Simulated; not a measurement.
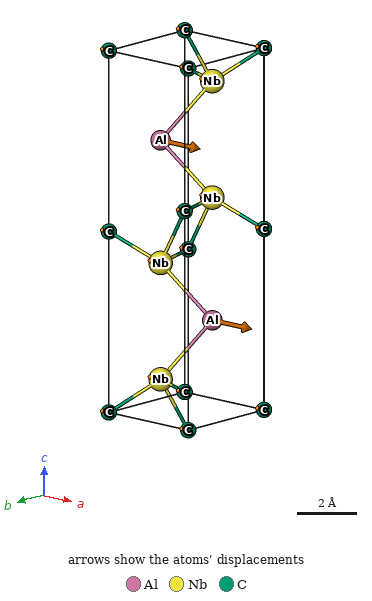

Normal modes of crystalline Nb₂AlC, space group P6₃/mmc (No. 194), at the zone centre. The optical levels lie at 85 (×2), 126, 151 (×2), 185 (×2), 190 (×2), 202 (×2), 231, 276, 353, 355, 646 (×2), 661 (×4) cm⁻¹. One mode is drawn. Displacements are drawn as orange arrows; their common scale and sign are arbitrary. Style: ball-and-stick. Shown: the cell of the calculation, from a free direction.

The calculation used an electronic-structure code, DFT LDA, scalar-relativistic, plane waves, PAW. (plane-wave cutoff 420 eV; k-point mesh 12 × 12 × 4; occupations fermi dirac; smearing width 0.15 eV; no spin polarisation)

The frequencies depend somewhat on the k-mesh and the smearing.

Question: Which of these frequencies is the drawn mode's?

Answer: The level at 185 cm⁻¹. This is the E₁u mode (doubly degenerate; one member of the set is drawn), optical level 4 of 12, counted from below (close levels taken together), infrared-active by symmetry. The Al sublattice moves against the Nb and C sublattices, along a; the kinetic energy is shared as Al 88 %, Nb 12 %. In this calculation the crystal has no gap, so free carriers would screen its infrared response.

The LDA phonon run behind this took 5 min of wall time on 2 threads of virtual AMD Turin (Zen 5), with a peak memory of 2.5 GiB. Command: `dft run input.yaml --threads 2 --pin off --max-ram 6144MiB --backend cpu --events-out ev --progress --plain --runs-dir out`. The host was shared with other jobs. The program was a development build.
